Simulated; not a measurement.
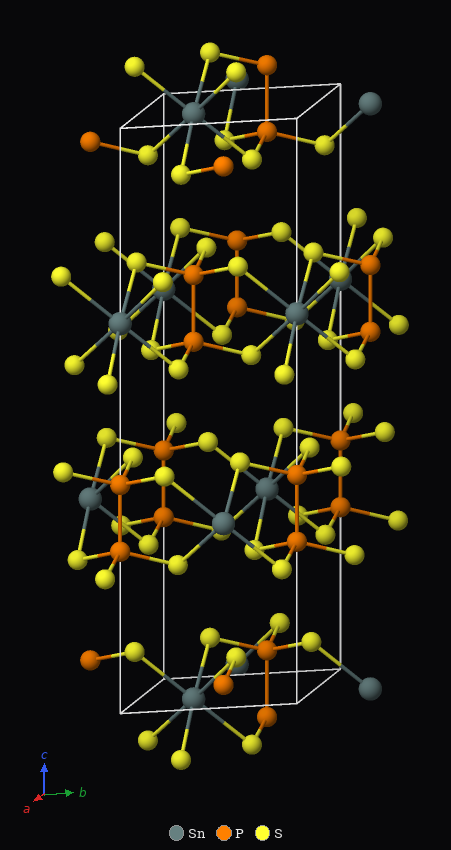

The figure gives a ball-and-stick picture of the atoms, viewed slightly off an axis. Lines trace the edges of the conventional unit cell. Neighbours across the faces are drawn wherever a bond reaches them.

SnP$_{2}$S$_{6}$, space group R3 (No. 146), a = 6.016 Å, b = 6.016 Å, c = 19.484 Å, α = 90.00°, β = 90.00°, γ = 120.00°. Provenance: a structure listed in the Materials Project. Earlier steps of the study may have refined or changed the cell and positions. An electronic-structure calculation with the program was run on it.

This one geometry was computed with an electronic-structure code (DFT, plane waves, PAW) at six levels of theory: dielectric-dependent PBE0 (fraction 1/eps_inf of PBE), HSE06, PBE with spin-orbit coupling, LDA, r2SCAN and PBE0.

Q: Which level gives the highest pressure at this volume, and what does that say about its equilibrium volume?

A: Highest: PBE with spin-orbit coupling (2.8 GPa), which points to the largest equilibrium volume. Lowest, with the smallest volume: LDA (-1.4 GPa). Levels within 0.5 GPa of each other can't be told apart.

Q: How does the band gap change with the level of theory?

A: LDA: a gap of 1.07 eV, indirect; PBE with spin-orbit coupling: a gap of 1.25 eV, indirect; r2SCAN: a gap of 1.58 eV, indirect; HSE06: a gap of 2.16 eV, indirect; dielectric-dependent PBE0 (fraction 1/eps_inf of PBE): a gap of 2.17 eV, indirect; PBE0: a gap of 2.85 eV, indirect.

Q: Collect the results in a table.

A:
| level | cutoff (eV) | k-mesh of the run's cell | gap (eV) | pressure (GPa) |
| --- | --- | --- | --- | --- |
| dielectric-dependent PBE0 (fraction 1/eps_inf of PBE) | 420 | 4×4×4 | 2.17 | 1.2 |
| HSE06 | 420 | 4×4×4 | 2.16 | 0.2 |
| PBE with spin-orbit coupling | 420 | 6×6×6 | 1.25 | 2.8 |
| LDA | 420 | 6×6×6 | 1.07 | -1.4 |
| r2SCAN | 500 | 6×6×6 | 1.58 | 0.7 |
| PBE0 | 420 | 4×4×4 | 2.85 | 0.0 |

Gaps are taken on the k-mesh or band path of each run.

Time and hardware: 6 timed runs behind this (inputs of 9 atoms) needed 4.2 s to 2.1 min of wall time each (median 77 s), on 8 threads of Intel Xeon Platinum 8488C (Sapphire Rapids). Of these: LDA single point, 4.2 s; r2SCAN single point, 8.2 s; PBE0 single point, 2 min; HSE06 single point, 2.1 min. Launch command: `dft run input.yaml --threads 8 --pin off --max-ram 12902MiB --backend cpu --events-out ev --progress --plain --runs-dir out`. The times give a sense of scale, and aren't a controlled comparison. The hosts were shared with other jobs. The program was a development build.
